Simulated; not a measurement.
## Geometry relaxation of Al (part 1 of 2)

Al (slab, 27 atoms in the cell), computed with DFT PBE, scalar-relativistic, plane waves, PAW, no spin polarisation.

The structure derives from an entry of the Crystallography Open Database. The input holds or restrains some coordinates. It belongs to a series of runs on one base structure; here: stripe over 3 of 6 cells, two steps.

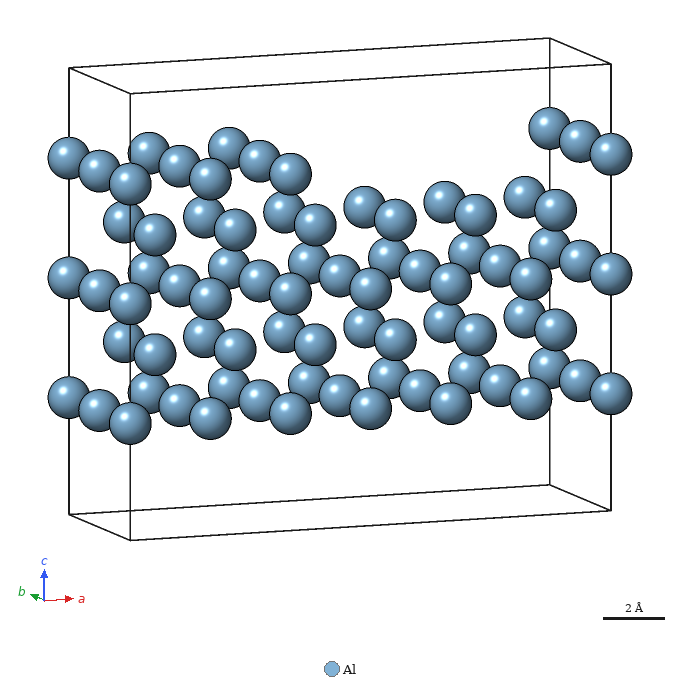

Fig. 1: The input geometry (spheres-only view of the 1 × 2 repeat of the cell, with the vacuum cut short, seen slightly off an axis). An atom can appear more than once, as a periodic image.

The input
```yaml
crystal:
  lattice:
    - [17.146449216, 0.0, 0.0]
    - [0.0, 2.857741536, 0.0]
    - [0.0, 0.0, 20.0829136759]
  atoms:
    - { symbol: Al, position: [0.0, 0.0, 0.0746903574] }
    - { symbol: Al, position: [0.0833333333, 0.5, 0.1753096426] }
    - { symbol: Al, position: [0.1666666667, 1.0, 0.0746903574] }
    - { symbol: Al, position: [0.25, 0.5, 0.1753096426] }
    - { symbol: Al, position: [0.3333333333, 1.0, 0.0746903574] }
    - { symbol: Al, position: [0.4166666667, 0.5, 0.1753096426] }
    - { symbol: Al, position: [0.5, 1.0, 0.0746903574] }
    - { symbol: Al, position: [0.5833333333, 0.5, 0.1753096426] }
    - { symbol: Al, position: [0.6666666667, 1.0, 0.0746903574] }
    - { symbol: Al, position: [0.75, 0.5, 0.1753096426] }
    - { symbol: Al, position: [0.8333333333, 0.0, 0.0746903574] }
    - { symbol: Al, position: [0.9166666667, 0.5, 0.1753096426] }
    - { symbol: Al, position: [0.0, 0.0, 0.2759289278] }
    - { symbol: Al, position: [0.0833333333, 0.5, 0.376548213] }
    - { symbol: Al, position: [0.1666666667, 1.0, 0.2759289278] }
    - { symbol: Al, position: [0.25, 0.5, 0.376548213] }
    - { symbol: Al, position: [0.3333333333, 1.0, 0.2759289278] }
    - { symbol: Al, position: [0.4166666667, 0.5, 0.376548213] }
    - { symbol: Al, position: [0.5, 1.0, 0.2759289278] }
    - { symbol: Al, position: [0.5833333333, 0.5, 0.376548213] }
    - { symbol: Al, position: [0.6666666667, 1.0, 0.2759289278] }
    - { symbol: Al, position: [0.75, 0.5, 0.376548213] }
    - { symbol: Al, position: [0.8333333333, 0.0, 0.2759289278] }
    - { symbol: Al, position: [0.9166666667, 0.5, 0.376548213] }
    - { symbol: Al, position: [0.0, 0.0, 0.4771674982] }
    - { symbol: Al, position: [0.1666666667, 1.0, 0.4771674982] }
    - { symbol: Al, position: [0.3333333333, 1.0, 0.4771674982] }
basis:
  ecutwfc: 420
kpoints:
  mp_grid: { grid: [2, 12, 1] }
hamiltonian:
  xc: pbe
scf:
  occupations: { method: gaussian, width: 0.1 }
output:
  forces: true
  eigenvalues: true
  populations: true
  write_density: true
  write_potential: true
  elf: true
  volumetric_format: npy
relax:
  adjacent_minimum: "off"
  f_tol: 0.02
  max_steps: 45
  constraints: [{ sites: [0, 1, 2, 3, 4, 5, 6, 7, 8, 9, 10, 11] }]
efield:
  axis: 3
  dipole_correction: true
  ramp_width: 0.04
```

Run on 4 threads of Intel Xeon @ 2.50GHz (Skylake/Cascade Lake), 189 GiB of memory available, shared host.

Run as:
```bash
dft run input.yaml --threads 4 --pin off --max-ram 11264MiB --backend cpu --events-out ev --progress --plain --runs-dir out
```

What the program printed
```
Engine: dft, x86_64-unknown-linux-gnu
Pseudopotentials: kind: paw
Pseudopotential: Al, paw, valence charge 3, recommended cutoff 420 eV (normal), Al.paw
Functional definition: PBE
  parameter kappa = 0.804
  parameter beta = 0.06672455060314922
  exchange = pbe_x(kappa = kappa, mu = beta*pi^2/3)
  correlation = pbe_c(beta = beta)
Crystal: 27 atoms, lattice volume = 984.065 Å³
Basis set: ecut = 420 eV, 19267 PW (Γ), exchange–correlation on 240×40×270 points (8 copies of the dense FFT grid, shifted against one another)
Bands: 68, of which v1, the nominal top of the filled ones, is band 41 counted from 1 (40 counted from 0)
Symmetry: 4 space group operations
Space group: Pmm2 (ITA 25), of the structure as read, at distance tolerance 9.9e-5 Å
k-points: 14 of 24
Non-local potential: Al, projectors of the file, l = 0: 2, l = 1: 2, l = 2: 1
PAW form: soft (Blöchl's): semilocal exchange-correlation on the pseudo side does not see the compensation charge
PAW one-centre angular grid: Al, 110 points (default); XC on 64 Gauss nodes
Initial density: superposition of atomic densities (neutral atoms: chi_scale 0, normalization atom), corrected by the library's trained network
Initial wavefunctions: pseudopotential atomic-orbital guess
Functional: x = pbe(κ = 0.804, μ = 0.2195149727645171), c = pbe(β = 0.06672455060314922)
SCF iter   1: F=—  HF=-14506.553004 eV  |F-HF|=—  |Δ(HF+E_count)|=         —  Δρ=1.40e-3  dr2=2.41e-1  ethr=1.77e-3  p=0.002 e·Å  D=4.35e-4 V/Å  ΔV_dip=-0.01 eV  dr2_dipole=3.39e-2  V_vac-E_F(+/−)=4.19/4.20 eV  ⟨swp⟩=10.2  Hψ=6085  notcnv=0  defer=28
efield: sawtooth ramp at fractional position 0.7559 (placed from the atoms, in the widest stretch of the axis that holds none; the zero of the levels goes with the place), width 0.0400; the density the first Hamiltonian is built on has a dipole p = 0.002 e·Å; the dipole correction subtracts the counter field D = 4.35e-4 V/Å, which shifts the + side's vacuum level by -0.01 eV against the − side's; the planar-averaged density in the ramp window peaks in size at 2.2e-4 e/Å³
preconditioner: auto → LDOS  [metal: Δε(μ)=0.026 eV  Ē_g=6.270 eV  σ=0.100 eV  W_gap=0.15  n_scr=86 (ndim 8)  ℏωp=10.7 eV  f_vac=0.405  D(μ)=12.11/eV (n_scr^D=60)  β→1.0]
SCF iter   2: F=—  HF=-14506.538914 eV  |F-HF|=—  |Δ(HF+E_count)|=   1.41e-2  Δρ=4.78e-4  dr2=1.15e-2  ethr=2.98e-4  p=0.006 e·Å  D=1.06e-3 V/Å  ΔV_dip=-0.02 eV  dr2_dipole=1.60e-3  V_vac-E_F(+/−)=4.29/4.31 eV  ⟨swp⟩=1.1  Hψ=1110  notcnv=0  defer=56
SCF iter   3: F=—  HF=-14506.538946 eV  |F-HF|=—  |Δ(HF+E_count)|=   3.17e-5  Δρ=1.26e-4  dr2=1.31e-3  ethr=1.42e-5  p=0.005 e·Å  D=9.48e-4 V/Å  ΔV_dip=-0.02 eV  dr2_dipole=3.66e-4  V_vac-E_F(+/−)=4.30/4.32 eV  ⟨swp⟩=2.2  Hψ=1290  notcnv=0  defer=56
SCF iter   4: F=—  HF=-14506.540475 eV  |F-HF|=—  |Δ(HF+E_count)|=   1.53e-3  Δρ=3.52e-5  dr2=6.10e-5  ethr=1.62e-6  p=0.005 e·Å  D=9.63e-4 V/Å  ΔV_dip=-0.02 eV  dr2_dipole=9.49e-7  V_vac-E_F(+/−)=4.30/4.32 eV  ⟨swp⟩=2.5  Hψ=1283  notcnv=0  defer=56
iter 5 did not close the SCF: its close was put off for the readings that it lacked (scf_convergence_deferred on its scf_iter line)
SCF iter   5: F=-14506.540482 eV  HF=-14506.540483 eV  |F-HF|=1.59e-6  |Δ(HF+E_count)|=   8.11e-6  Δρ=9.23e-6  dr2=3.47e-6  ethr=7.54e-8  p=0.005 e·Å  D=1.01e-3 V/Å  ΔV_dip=-0.02 eV  dr2_dipole=5.43e-7  V_vac-E_F(+/−)=4.30/4.32 eV  ⟨swp⟩=2.4  Hψ=1191  notcnv=0  defer=56
SCF iter   6: F=-14506.540484 eV  HF=-14506.540484 eV  |F-HF|=8.19e-8  |Δ(HF+E_count)|=   1.19e-6  Δρ=2.67e-6  dr2=2.06e-7  ethr=4.29e-9  p=0.005 e·Å  D=1.01e-3 V/Å  ΔV_dip=-0.02 eV  dr2_dipole=3.10e-8  V_vac-E_F(+/−)=4.30/4.32 eV  ⟨swp⟩=34.8  Hψ=11104  notcnv=0
WARN: efield: at this solve's end the planar-averaged density reaches 1.33e-5 e/Å³ inside the ramp window [0.7061, 0.8457] (bound 1e-5 e/Å³); the window's nearer edge stands 4.60 Å from this solve's nearest atom along the axis. Its work functions, free energy, forces, stress, dipole, levels and responses can be off, and this figure does not tell by how much. A short vacuum, a low `basis.ecutwfc` or `basis.ecutrho_ratio` and negative occupations (`scf.occupations.method`) can put density there. See the manual's quickstart, § The vacuum guard
SCF 1 converged in 6 iterations: F = -14506.540484 eV  dr2 = 2.06e-7
  greatest PAW one-centre occupation: 0.486 electrons in one spin orbital (limit 2), on the Al atom at site 26 (counted from 0), in its partial waves of l = 0
relax step   1: F+E_penalty+E_count = -14506.54048440 eV  Δ(F+E_penalty+E_count) = +0.000e0 eV  max|allowed force component| = 1.936e-1 eV/Å  Δτ_max = 0.0000 Å  (6 SCF iters, dr2 threshold 1.00e-5 eV, accepted)
Initial density: handed on by an earlier stage of this run
Initial wavefunctions: those handed on with the density
iter 1 solved again at ethr=1.39e-4 eV; its pass at ethr=3.10e-3 eV (dr2=1.13e-1 eV) is discarded
SCF iter   1: F=—  HF=-14506.597779 eV  |F-HF|=—  |Δ(HF+E_count)|=         —  Δρ=1.25e-3  dr2=1.04e-1  ethr=1.39e-4  p=0.005 e·Å  D=1.01e-3 V/Å  ΔV_dip=-0.02 eV  dr2_dipole=3.01e-3  V_vac-E_F(+/−)=4.30/4.32 eV  ⟨swp⟩=1.0  Hψ=3037  notcnv=0  defer=248
efield: sawtooth ramp at fractional position 0.7559 (handed on by an earlier solve), width 0.0400; the density the first Hamiltonian is built on has a dipole p = 0.005 e·Å; the dipole correction subtracts the counter field D = 1.01e-3 V/Å, which shifts the + side's vacuum level by -0.02 eV against the − side's; the planar-averaged density in the ramp window peaks in size at 1.3e-5 e/Å³
preconditioner: auto → LDOS  [metal: Δε(μ)=0.042 eV  Ē_g=6.243 eV  σ=0.100 eV  W_gap=0.23  n_scr=86 (ndim 8)  ℏωp=10.7 eV  f_vac=0.400  D(μ)=12.35/eV (n_scr^D=64)  β→1.0]
SCF iter   2: F=—  HF=-14506.585840 eV  |F-HF|=—  |Δ(HF+E_count)|=   1.19e-2  Δρ=5.68e-4  dr2=1.66e-2  ethr=1.28e-4  p=0.008 e·Å  D=1.47e-3 V/Å  ΔV_dip=-0.03 eV  dr2_dipole=2.50e-3  V_vac-E_F(+/−)=4.29/4.32 eV  ⟨swp⟩=2.0  Hψ=1050  notcnv=0  defer=248
SCF iter   3: F=—  HF=-14506.584639 eV  |F-HF|=—  |Δ(HF+E_count)|=   1.20e-3  Δρ=1.48e-4  dr2=1.74e-3  ethr=2.05e-5  p=0.012 e·Å  D=2.12e-3 V/Å  ΔV_dip=-0.04 eV  dr2_dipole=9.43e-6  V_vac-E_F(+/−)=4.28/4.32 eV  ⟨swp⟩=2.2  Hψ=1285  notcnv=0  defer=248
SCF iter   4: F=—  HF=-14506.585809 eV  |F-HF|=—  |Δ(HF+E_count)|=   1.17e-3  Δρ=3.13e-5  dr2=5.11e-5  ethr=2.15e-6  p=0.011 e·Å  D=2.05e-3 V/Å  ΔV_dip=-0.04 eV  dr2_dipole=4.61e-7  V_vac-E_F(+/−)=4.28/4.32 eV  ⟨swp⟩=2.0  Hψ=1419  notcnv=0  defer=249
iter 5 did not close the SCF: its close was put off until two iterations running show no level that it waits for move by more than its bar (scf_convergence_deferred on its scf_iter line)
SCF iter   5: F=-14506.585810 eV  HF=-14506.585810 eV  |F-HF|=2.94e-7  |Δ(HF+E_count)|=   1.55e-6  Δρ=7.32e-6  dr2=1.39e-6  ethr=2.89e-9  p=0.012 e·Å  D=2.12e-3 V/Å  ΔV_dip=-0.04 eV  dr2_dipole=2.16e-8  V_vac-E_F(+/−)=4.28/4.32 eV  ⟨swp⟩=29.9  Hψ=11327  notcnv=0
SCF iter   6: F=-14506.585811 eV  HF=-14506.585811 eV  |F-HF|=9.78e-9  |Δ(HF+E_count)|=   3.60e-7  Δρ=2.25e-6  dr2=1.19e-7  ethr=1.71e-9  p=0.012 e·Å  D=2.15e-3 V/Å  ΔV_dip=-0.04 eV  dr2_dipole=1.15e-9  V_vac-E_F(+/−)=4.28/4.32 eV  ⟨swp⟩=12.9  Hψ=7079  notcnv=0
WARN: efield: at this solve's end the planar-averaged density reaches 1.31e-5 e/Å³ inside the ramp window [0.7061, 0.8457] (bound 1e-5 e/Å³); the window's nearer edge stands 4.55 Å from this solve's nearest atom along the axis. Its work functions, free energy, forces, stress, dipole, levels and responses can be off, and this figure does not tell by how much. A short vacuum, a low `basis.ecutwfc` or `basis.ecutrho_ratio` and negative occupations (`scf.occupations.method`) can put density there. See the manual's quickstart, § The vacuum guard
SCF 2 converged in 6 iterations: F = -14506.585811 eV  dr2 = 1.19e-7
  greatest PAW one-centre occupation: 0.485 electrons in one spin orbital (limit 2), on the Al atom at site 26 (counted from 0), in its partial waves of l = 0
relax step   2: F+E_penalty+E_count = -14506.58581062 eV  Δ(F+E_penalty+E_count) = -4.533e-2 eV  max|allowed force component| = 5.801e-2 eV/Å  Δτ_max = 0.0827 Å  (6 SCF iters, dr2 threshold 2.34e-6 eV, accepted)
SCF iter   1: F=—  HF=-14506.588729 eV  |F-HF|=—  |Δ(HF+E_count)|=         —  Δρ=3.18e-4  dr2=3.12e-3  ethr=1.22e-4  p=0.012 e·Å  D=2.15e-3 V/Å  ΔV_dip=-0.04 eV  dr2_dipole=6.83e-5  V_vac-E_F(+/−)=4.28/4.32 eV  ⟨swp⟩=2.1  Hψ=1856  notcnv=0  defer=266
efield: sawtooth ramp at fractional position 0.7559 (handed on by an earlier solve), width 0.0400; the density the first Hamiltonian is built on has a dipole p = 0.012 e·Å; the dipole correction subtracts the counter field D = 2.15e-3 V/Å, which shifts the + side's vacuum level by -0.04 eV against the − side's; the planar-averaged density in the ramp window peaks in size at 1.3e-5 e/Å³
preconditioner: auto → LDOS  [metal: Δε(μ)=0.046 eV  Ē_g=6.242 eV  σ=0.100 eV  W_gap=0.25  n_scr=86 (ndim 8)  ℏωp=10.7 eV  f_vac=0.401  D(μ)=12.36/eV (n_scr^D=64)  β→1.0]
SCF iter   2: F=—  HF=-14506.588208 eV  |F-HF|=—  |Δ(HF+E_count)|=   5.20e-4  Δρ=1.11e-4  dr2=2.99e-4  ethr=3.86e-6  p=0.012 e·Å  D=2.28e-3 V/Å  ΔV_dip=-0.05 eV  dr2_dipole=1.61e-7  V_vac-E_F(+/−)=4.28/4.32 eV  ⟨swp⟩=2.4  Hψ=1618  notcnv=0  defer=266
SCF iter   3: F=—  HF=-14506.588225 eV  |F-HF|=—  |Δ(HF+E_count)|=   1.64e-5  Δρ=2.93e-5  dr2=3.63e-5  ethr=3.69e-7  p=0.012 e·Å  D=2.20e-3 V/Å  ΔV_dip=-0.04 eV  dr2_dipole=8.80e-7  V_vac-E_F(+/−)=4.28/4.32 eV  ⟨swp⟩=2.1  Hψ=1208  notcnv=0  defer=266
SCF iter   4: F=—  HF=-14506.589573 eV  |F-HF|=—  |Δ(HF+E_count)|=   1.35e-3  Δρ=7.42e-6  dr2=1.24e-6  ethr=4.49e-8  p=0.012 e·Å  D=2.24e-3 V/Å  ΔV_dip=-0.05 eV  dr2_dipole=4.75e-8  V_vac-E_F(+/−)=4.28/4.32 eV  ⟨swp⟩=2.0  Hψ=1229  notcnv=0  defer=266
SCF iter   5: F=—  HF=-14506.589573 eV  |F-HF|=—  |Δ(HF+E_count)|=   2.92e-7  Δρ=2.28e-6  dr2=2.31e-7  ethr=1.23e-10  p=0.012 e·Å  D=2.25e-3 V/Å  ΔV_dip=-0.05 eV  dr2_dipole=1.10e-8  V_vac-E_F(+/−)=4.28/4.32 eV  ⟨swp⟩=25.4  Hψ=9954  notcnv=0
SCF iter   6: F=-14506.589573 eV  HF=-14506.589573 eV  |F-HF|=5.14e-9  |Δ(HF+E_count)|=   1.73e-8  Δρ=5.44e-7  dr2=9.78e-9  ethr=1.23e-10  p=0.012 e·Å  D=2.26e-3 V/Å  ΔV_dip=-0.05 eV  dr2_dipole=1.76e-9  V_vac-E_F(+/−)=4.28/4.32 eV  ⟨swp⟩=11.6  Hψ=5820  notcnv=0
WARN: efield: at this solve's end the planar-averaged density reaches 1.32e-5 e/Å³ inside the ramp window [0.7061, 0.8457] (bound 1e-5 e/Å³); the window's nearer edge stands 4.55 Å from this solve's nearest atom along the axis. Its work functions, free energy, forces, stress, dipole, levels and responses can be off, and this figure does not tell by how much. A short vacuum, a low `basis.ecutwfc` or `basis.ecutrho_ratio` and negative occupations (`scf.occupations.method`) can put density there. See the manual's quickstart, § The vacuum guard
SCF 3 converged in 6 iterations: F = -14506.589573 eV  dr2 = 9.78e-9
  greatest PAW one-centre occupation: 0.485 electrons in one spin orbital (limit 2), on the Al atom at site 24 (counted from 0), in its partial waves of l = 0
relax step   3: F+E_penalty+E_count = -14506.58957308 eV  Δ(F+E_penalty+E_count) = -3.762e-3 eV  max|allowed force component| = 8.489e-3 eV/Å  Δτ_max = 0.0251 Å  (6 SCF iters, accepted)
```

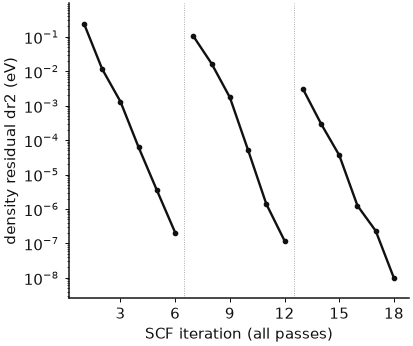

Fig. 2: Convergence of the self-consistent field: density residual dr2 against the SCF iteration. The dotted lines part the SCF passes of the relaxation: geometry steps, rejected trials and re-solves on a re-selected basis. The passes take 6, 6 and 6 iterations.

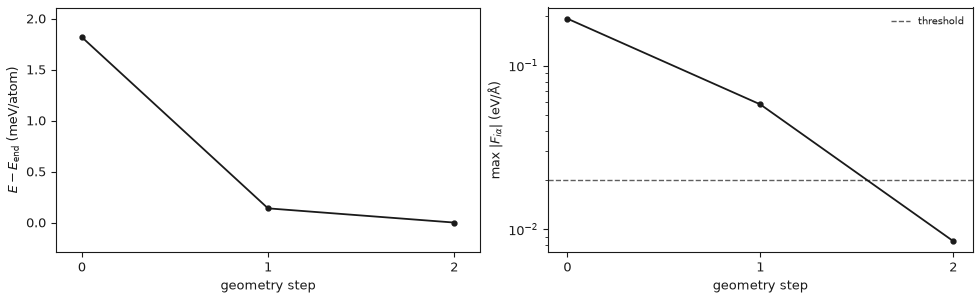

Fig. 3: Progress of the restrained relaxation, step by step (the first geometry is step 0 here and step 1 in the log).

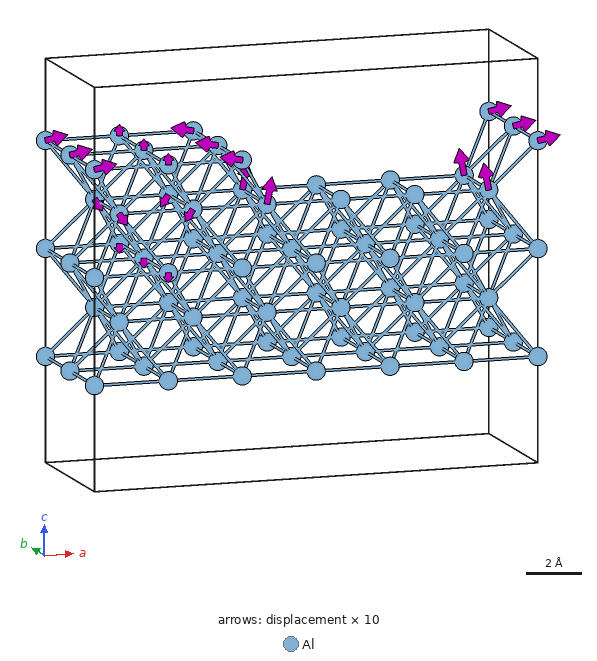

Fig. 4: The starting structure with the displacements as pink arrows, magnified 10 times (ball-and-stick view of the 1 × 2 repeat of the cell, with the vacuum cut short, seen slightly off an axis). The largest moves, 0.11 Å, are those of Al18 and Al24. The lattice vectors keep their values. Distances before and after: Al25–Al26 2.858 → 2.768 Å, Al13–Al24 2.858 → 2.932 Å, Al14–Al16 2.858 → 2.792 Å, Al18–Al19 2.858 → 2.915 Å. Over 2 geometry steps the energy falls by 1.8 meV per atom. The largest force component left free by the constraints goes from 0.19 to 0.0085 eV/Å. (Atoms are counted from 1 in the order of the input.)

```
WARN: The output density's exchange-correlation potential varies sharply where the density is thin. Do not read a vacuum level from v_tot or v_xc, or from such a field of the output density. On a cell that repeats whose density bears no net charge and no dipole along the vacuum's axis use v_es (v_loc + v_h of the components); under efield.dipole_correction with no amplitude use v_es + v_field, which holds any external_charges[].barrier, or the levels of the report's work_function block, which leave it out; under a non-zero efield.amplitude the vacuum is tilted and has no level; on a cell that repeats and bears such a dipole with no correction it is tilted too, and efield.dipole_correction with no amplitude gives each side of its ramp a level where efield: is served; in a cell that repeats whose density bears a net charge (total_charge, or a fill off its count) it is curved and has none; of a slab under crystal.periodic whose density bears no net charge use v_es, which has a level on each side, short of where the two are joined; of another it falls or rises all the way out and has none; of a slab beside external_charges read slab_vacuum_level instead, which it has where they leave it neutral. The grid or the basis barely resolves most such structure, and the values can differ between equally converged runs; as a rule a tighter scf.convergence.dr2_threshold does not remove it. Where the density itself ripples (under the LDA too) a higher basis.ecutwfc lessens it. The files hold the spikes' plane waves up to the density's cutoff. Files: v_tot_of_output_density and the like, and their columns of v_z.tsv (output.write_potential); v_xc_of_output_density and the like, and their columns of v_comp_z.tsv (output.write_potential_components). Measured: with its Gaussian average of σ = 0.25 Å subtracted twice, the exchange-correlation potential is over 0.1 eV at 668 of the grid points where the equally averaged density (valence and model cores) is under 1e-3 e/Å³, and 0.514 eV at the most among them, at an averaged density of 5.4e-7 e/Å³. The input density's (outcome.potential() and, of a run that writes arrays, v_tot and v_xc) is over 0.1 eV, so measured, at 352 points of its own thin density, 0.363 eV at the most. See output.write_potential in the manual, Limitations
SCF converged after 6 iterations
Free energy (F): -14506.589573 eV
Harris-Foulkes:  -14506.589573 eV  (|F-HF|=5.14e-9)
Internal energy: -14506.527658 eV  (E = F + TS)
E sigma→0 (E₀):  -14506.558616 eV
Entropy (-TS):   -0.061915 eV (-2.293 meV/atom)
Fermi energy:    1.300008 eV
Dipole field:    D = 0.002285 V/Å  (p = 0.012426 e·Å, saw-weighted, corrected)
Work function:   Φ+ = 4.2760 eV   Φ− = 4.3219 eV
Levels:          The Fermi level and band energies are counted from a zero that moves with the ramp; work functions are not
Vacuum region:   at the solve's end the planar-averaged density reaches 1.32e-5 e/Å³ inside the ramp window [0.7061, 0.8457] (bound 1e-5 e/Å³)
```
